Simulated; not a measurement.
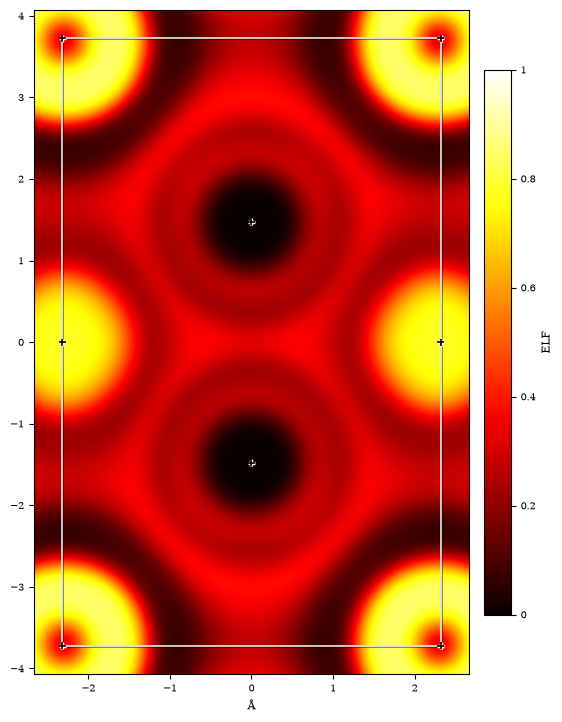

The electron localisation function on a plane through atoms (crosses mark nuclei in the plane).

The calculation used DFT PBEsol, scalar-relativistic, plane waves, PAW.

Candidates:
A. YIn5Rh, a = 4.64 Å, b = 4.64 Å, c = 7.44 Å, α = 90.00°, β = 90.00°, γ = 90.00°. Space group P4/mmm; a structure from a database of computed crystals, not necessarily the ambient phase; computed pressure about −2 GPa in this cell; computed without spin polarisation.
B. TaN, a = 2.88 Å, b = 2.94 Å, c = 5.18 Å, α = 90.00°, β = 90.00°, γ = 90.00°. Space group Amm2; changed on purpose from its base cell (strain +0.0175 x Voigt [0, 1, 0, 0, 0, 0], atoms carried along); computed pressure about −10 GPa in this cell.

> Which candidate gave the map?

Candidate A: YIn5Rh on the (100) plane of the conventional cell, which holds Y, In and Rh. In–Rh (2.75 Å): the ELF is about 0.30 at the midpoint. In–In (2.96 Å): the ELF is about 0.30 at the midpoint: no shared electron pair shows on this line.

Cost: of two timed runs behind this (PBEsol single point; inputs of 2 to 7 atoms), the shorter took 7.7 s of wall time and the longer 24 s, on 1 to 2 threads of AMD EPYC 9R45 (Zen 5) or Intel Xeon Platinum 8259CL (Skylake/Cascade Lake). The hosts were shared with other jobs. The program was a development build.
